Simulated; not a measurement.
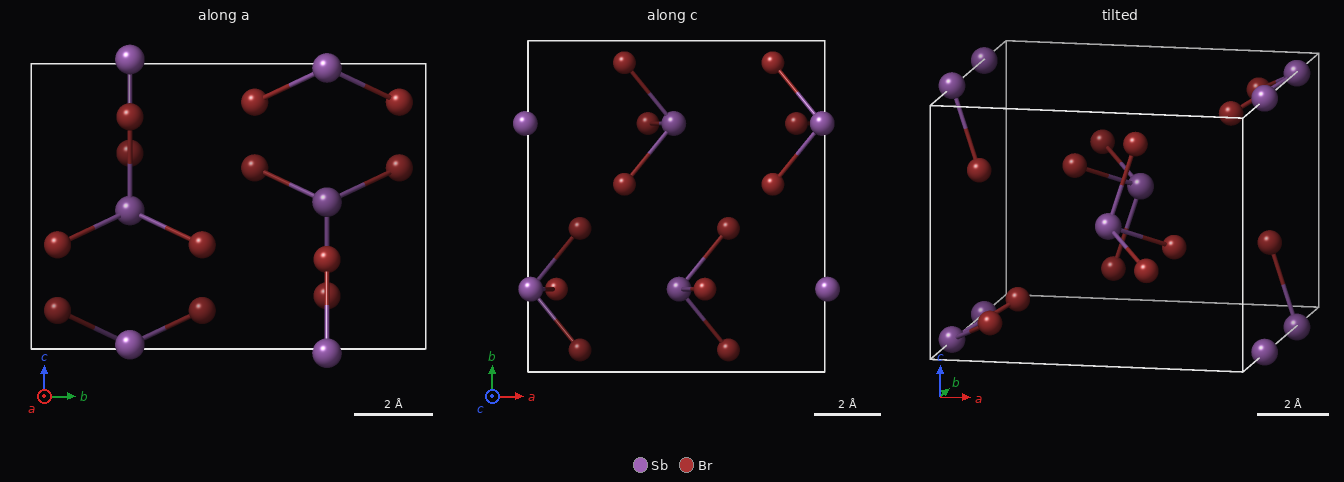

A ball-and-stick rendering, viewed along the a axis, along the c axis and slightly off an axis. The outline marks the conventional unit cell.

Count the atoms and give the formula.

Answer. SbBr3. The cell holds 4 Sb, 12 Br, counting shared atoms by their share.

Lattice type?

Answer. Primitive orthorhombic.

What lies around Sb?

Answer. Three Br in a trigonal pyramidal arrangement at about 2.5 Å.

To which atoms is each Br bonded?

Answer. One Sb at about 2.5 Å.

Starting structure: a structure as deposited in the Crystallography Open Database. Earlier steps of the study may have refined or changed the cell and positions. It was set up as input for a calculation with the program.

Cost: the PBE cell relaxation behind this was stopped at its time limit after 35 min of wall time on one thread of Intel Xeon Platinum 8259CL (Skylake/Cascade Lake). Shared host; development build.
